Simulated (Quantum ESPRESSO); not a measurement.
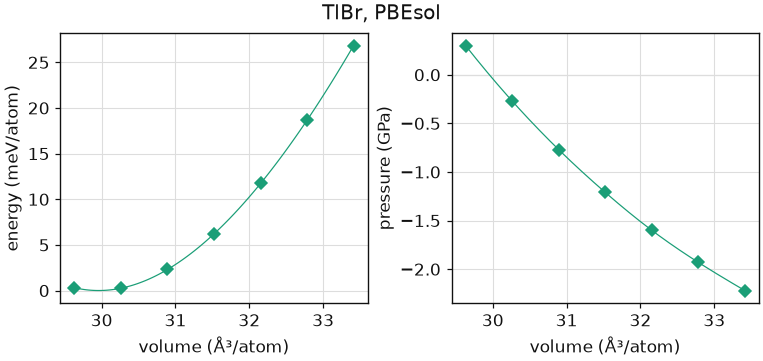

The figure shows the energy and pressure against volume for TlBr, space group Pm-3m (No. 221).

Cell as given: a = 3.980 Å, b = 3.980 Å, c = 3.980 Å, α = 90.00°, β = 90.00°, γ = 90.00°; 2 atoms.

Method: plane-wave DFT, no spin polarisation; energies at scaled volumes of the given cell, shape and fractions fixed, counted from the fit's minimum, third-order Birch-Murnaghan fit (Quantum ESPRESSO 7.5). Level: PBEsol.

```json
{"setting": "k mesh", "value": "7×7×7"}
{"setting": "occupations", "value": "Fermi–Dirac"}
{"setting": "smearing width", "value": "0.05 eV"}
{"setting": "potentials", "value": "PseudoDojo 0.4.1 SR PBEsol standard"}
{"setting": "wave cutoff", "value": "843.6 eV"}
{"setting": "density cutoff", "value": "3374 eV"}
```

### What equilibrium volume and bulk modulus follow from the curve?

A third-order Birch–Murnaghan fit gives V0 = 29.96 Å³/atom, B0 = 27.1 GPa and B′ = 5.3.

### Read off the course of the pressure.

It falls from 0.30 GPa at volume 29.63 Å³/atom to −2.22 GPa at 33.41 Å³/atom, and changes sign near 29.96 Å³/atom.

Note: spin-orbit coupling left out, heavy elements.

The computed values:

```json
{"volume (Å³/atom)": "29.63", "energy (meV/atom)": "0.31", "pressure (GPa)": "0.30"}
{"volume (Å³/atom)": "30.26", "energy (meV/atom)": "0.25", "pressure (GPa)": "-0.27"}
{"volume (Å³/atom)": "30.89", "energy (meV/atom)": "2.31", "pressure (GPa)": "-0.77"}
{"volume (Å³/atom)": "31.52", "energy (meV/atom)": "6.21", "pressure (GPa)": "-1.21"}
{"volume (Å³/atom)": "32.15", "energy (meV/atom)": "11.73", "pressure (GPa)": "-1.60"}
{"volume (Å³/atom)": "32.78", "energy (meV/atom)": "18.66", "pressure (GPa)": "-1.93"}
{"volume (Å³/atom)": "33.41", "energy (meV/atom)": "26.83", "pressure (GPa)": "-2.22"}
```

Cost: the PBEsol equation of state behind this (2 atoms in its input) took 76 s of wall time on one thread of Intel Xeon Platinum 8375C (Ice Lake). Launch command: `OMP_NUM_THREADS=1 pw.x -in pw.in > pw.out`. The host was shared, so the time is rough.
